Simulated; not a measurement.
Here is a crystal structure:

```
CELL_PARAMETERS angstrom
5.82277 0.00000 0.00000
0.00000 4.78188 0.00000
-1.17898 0.00000 11.59602
ATOMIC_POSITIONS crystal
H 0.48486 0.63664 0.17785
H 0.51514 0.13664 0.32215
H 0.51514 0.36336 0.82215
H 0.48486 0.86336 0.67785
H 0.86786 0.49488 0.17116
H 0.13214 0.99488 0.32884
H 0.13214 0.50512 0.82884
H 0.86786 0.00512 0.67116
H 0.27854 0.92826 0.05509
H 0.72146 0.42826 0.44491
H 0.72146 0.07174 0.94491
H 0.27854 0.57174 0.55509
P 0.20949 0.31497 0.14254
P 0.79051 0.81497 0.35746
P 0.79051 0.68503 0.85746
P 0.20949 0.18503 0.64254
O 0.28133 0.18525 0.25976
O 0.71867 0.68525 0.24024
O 0.71867 0.81475 0.74024
O 0.28133 0.31475 0.75976
O 0.32718 0.60785 0.12972
O 0.67282 0.10785 0.37028
O 0.67282 0.39215 0.87028
O 0.32718 0.89215 0.62972
O 0.94389 0.35846 0.11896
O 0.05611 0.85846 0.38104
O 0.05611 0.64154 0.88104
O 0.94389 0.14154 0.61896
O 0.27847 0.13241 0.03942
O 0.72153 0.63241 0.46058
O 0.72153 0.86759 0.96058
O 0.27847 0.36759 0.53942
```

Question: Interpret the file: composition, symmetry and coordination.

Answer: The stoichiometry is PH3O4. Space group: P2_1/c (No. 14). Lattice: primitive monoclinic. One cell contains 4 P, 12 H, 16 O, 32 atoms in all. The polyhedra are PO4 tetrahedra; they share no atoms with one another. The H atoms are each bonded to one O at 0.99 to 1.04 Å. Each P is bonded to four O in a tetrahedral arrangement at 1.52 to 1.57 Å. Taking every contact within bonding distance, one finds O 1 to 2 (mean 1.8). The bonds build separate PH3O4 groups.

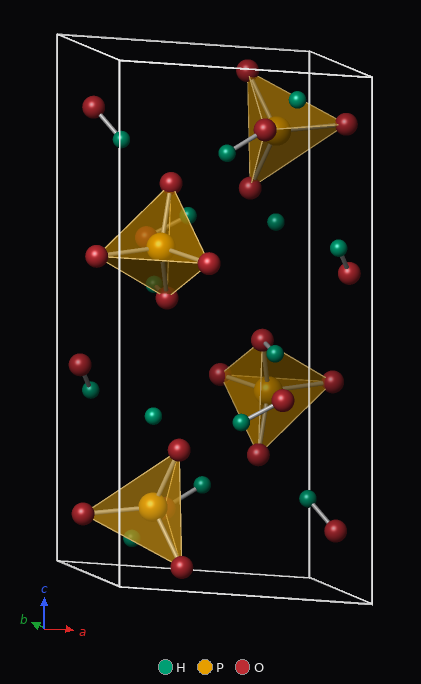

Structure drawing (polyhedral), viewed slightly off an axis. One conventional unit cell is framed, with atoms on its boundary repeated. A few atoms beyond the faces are included. Colours: phosphorus orange, hydrogen teal, oxygen red.

The cell started as a structure based on an entry of the Crystallography Open Database. What is shown is the relaxed result from the program, DFT PBE+D3(BJ), scalar-relativistic, plane waves, PAW.

Run time: the PBE+D3(BJ) cell relaxation behind this (32 atoms in its input) took 69 s of wall time on 8 threads of Intel Xeon Platinum 8375C (Ice Lake), with a peak memory of 1.8 GiB. Command: `dft run input.yaml --threads 8 --pin off --max-ram 16384MiB --backend cpu --events-out ev --progress --plain --runs-dir out`. The host was shared, and the program was a development build.
